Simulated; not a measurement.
# Calculations on NbN and related structures

Part 1: Relaxation

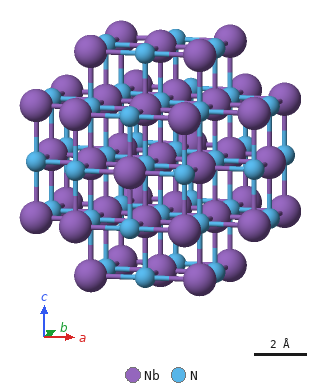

This is the input geometry for a relaxation of a crystal of NbN (set up in Fm-3m). The picture is a ball-and-stick view of the conventional cell (4 times the calculation's cell), seen from a free direction. Lengths and directions refer to the drawn axes.

Theory: DFT PBE, scalar-relativistic, plane waves, PAW.

The input:
```yaml
crystal:
  lattice:
    - [0.0, 2.1945, 2.1945]
    - [2.1945, 0.0, 2.1945]
    - [2.1945, 2.1945, 0.0]
  atoms:
    - { symbol: Nb, position: [0.5, 0.5, 0.5] }
    - { symbol: "N", position: [0.0, 0.0, 0.0] }
basis:
  ecutwfc: 420
kpoints:
  mp_grid: { grid: [16, 16, 16] }
hamiltonian:
  xc: pbe
scf:
  occupations: { method: gaussian, width: 0.1 }
output:
  forces: true
  stress: true
  eigenvalues: true
  write_density: true
  write_potential: true
  elf: true
  volumetric_format: npy
relax:
  adjacent_minimum: "off"
  f_tol: 0.005
  max_steps: 80
  cell: { stress_tol: 0.05 }
```

Launched with:
```bash
dft run input.yaml --threads 1 --pin off --max-ram 2560MiB --backend cpu --events-out ev --progress --plain --runs-dir out
```

Question: Predict the outcome.

Answer: No atom moves by more than 0.005 Å relative to the cell. The drawn cell changes as follows: a = b = c 4.389 → 4.422 Å (+0.7 %); the volume changes by +2.2 %. Some distances before and after: Nb1–Nb1 3.103 → 3.127 Å, Nb1–N2 2.195 → 2.211 Å. The space group stays Fm-3m (No. 225). Over 4 accepted moves (6 points after the start) the energy falls by 10.4 meV per cell of the calculation. All forces vanish by symmetry, so only the cell relaxes. Pressure: 7.14 GPa at the start and 0.00 GPa at the end. The SCF was repeated twice at an unchanged geometry on a basis and grid sized afresh for the cell, which shifted the energy by 1.4 meV per cell of the calculation at most.

Part 2: Relaxation

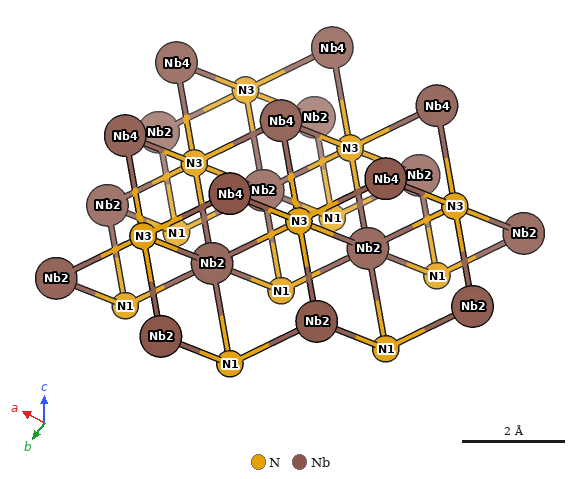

A slab of composition Nb₄N₅ (cut from the Fm-3m phase), before the relaxation. Style: ball-and-stick. Shown: the atoms within 5.0 Å of the atom that moves most (axes of the 2 × 3 repeat of the cell, outlined in the plane, without the vacuum), from a free direction.

Case: (1 1 1) slab, atoms relaxed. The slab is the (1 1 1) face of NbN.

Theory: DFT PBE, scalar-relativistic, plane waves, PAW.

Input file:
```yaml
crystal:
  lattice:
    - [3.1265030847, 0.0, 0.0]
    - [-1.5632515424, 2.7076310964, 0.0]
    - [0.0, 0.0, 25.2111163158]
  atoms:
    - { symbol: "N", position: [0.6666666667, 0.3333333333, 0.2974878187] }
    - { symbol: Nb, position: [0.0, 0.0, 0.348115864] }
    - { symbol: "N", position: [0.3333333333, 0.6666666667, 0.3987439094] }
    - { symbol: Nb, position: [0.6666666667, 0.3333333333, 0.4493719547] }
    - { symbol: "N", position: [0.0, 0.0, 0.5] }
    - { symbol: Nb, position: [0.3333333333, 0.6666666667, 0.5506280453] }
    - { symbol: "N", position: [0.6666666667, 0.3333333333, 0.6012560906] }
    - { symbol: Nb, position: [0.0, 0.0, 0.651884136] }
    - { symbol: "N", position: [0.3333333333, 0.6666666667, 0.7025121813] }
basis:
  ecutwfc: 420
kpoints:
  mp_grid: { grid: [12, 12, 1] }
hamiltonian:
  xc: pbe
scf:
  occupations: { method: gaussian, width: 0.1 }
output:
  forces: true
  eigenvalues: true
relax:
  adjacent_minimum: "off"
  f_tol: 0.02
  max_steps: 60
efield:
  axis: 3
  dipole_correction: true
  ramp_width: 0.04
```

Launched with:
```bash
dft run input.yaml --threads 1 --pin off --max-ram 2560MiB --backend cpu --events-out ev --progress --plain --runs-dir out
```

Q: What does the optimiser find from here?

A: Over 4 geometry steps the energy falls by 1.931 eV per cell of the calculation. Largest force component: 4.8 eV/Å at the start, 0.017 eV/Å at the end. The largest moves, 0.26 Å, are those of N1 and N9. N1 goes along the normal (+c). By element the largest moves are N 0.26 Å, Nb 0.11 Å. The cell doesn't change. Near-neighbour distances that change, for instance: N1–Nb2 2.211 → 2.017 Å, Nb2–Nb4 3.127 → 3.206 Å, Nb2–N3 2.211 → 2.261 Å, N3–Nb4 2.211 → 2.217 Å. Bond angles that change, for instance: Nb2–N1–Nb2 90.0° → 101.6°, N1–Nb2–N1 90.0° → 101.6°, N1–Nb2–N3 180.0° → 169.5°.

Step by step:

```
step  E − E(0), meV/atom  largest force component, eV/Å
   0                0.00                         4.8394
   1             -208.52                         0.8882
   2             -214.20                         0.1130
   3             -214.51                         0.0579
   4             -214.55                         0.0172
```

The end point in the same view:

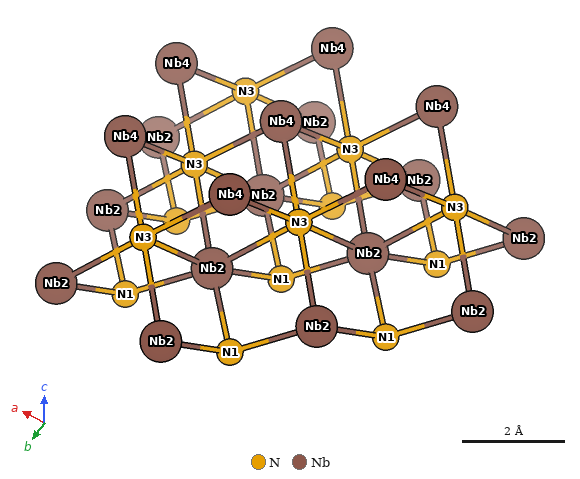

Limits of the set-up: the cell has an odd number of electrons but was run without spin polarisation.

Part 3: A change

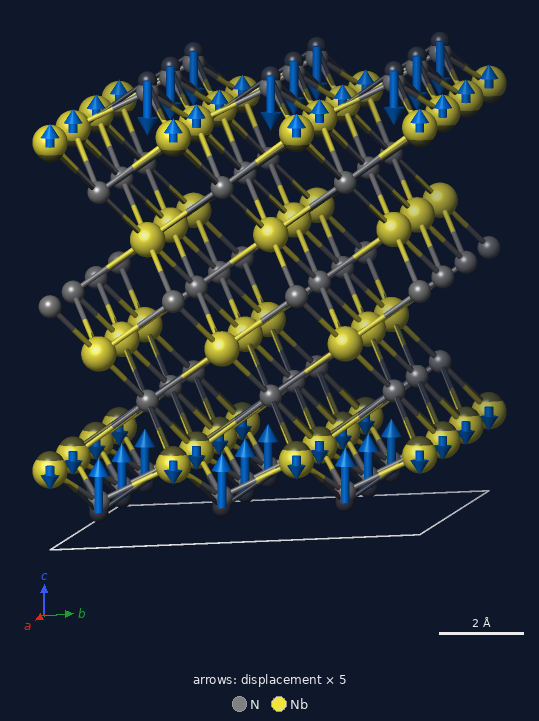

A (1 1 1) slab of NbN as cut from the relaxed bulk, drawn pale, and a changed version of it, drawn solid. The blue arrows show how the atoms are displaced, magnified 5 times. A ball-and-stick model of the 3 × 3 repeat of the cell, outlined in the plane, without the vacuum, seen slightly off an axis.

The calculation used DFT PBE, scalar-relativistic, plane waves, PAW. Settings: plane-wave cutoff 420 eV; occupations gaussian; smearing width 0.1 eV; no spin polarisation. The k-mesh is chosen for each cell (12×12×13, 12×12×1).

Describe the change and its computed effect.

Answer. The atoms of the slab are relaxed at the bulk's in-plane cell. The slab isn't stoichiometric; relaxing it gains 1.826 J/m². The top spacing, between the N and Nb planes, goes from 1.28 to 0.90 Å (−29.5 %), the bottom one (N to Nb) from 1.28 to 0.90 Å (−29.5 %). The work function of the top face goes from 7.42 to 5.64 eV. The lattice vectors keep their values. The largest moves relative to the layer's centre, 0.26 Å, are those of N atoms. Largest moves by element: N 0.26 Å, Nb 0.11 Å. Among the bonded contacts that change: N–Nb 2.211 → 2.017 to 2.261 Å.

Run time: one of the runs behind this, the PBE relaxation (9 atoms in its input), needed 49 s of wall time on one thread of Intel Xeon 6975P-C (Granite Rapids), with a peak memory of 0.52 GiB. The host was shared, and the program was a development build.
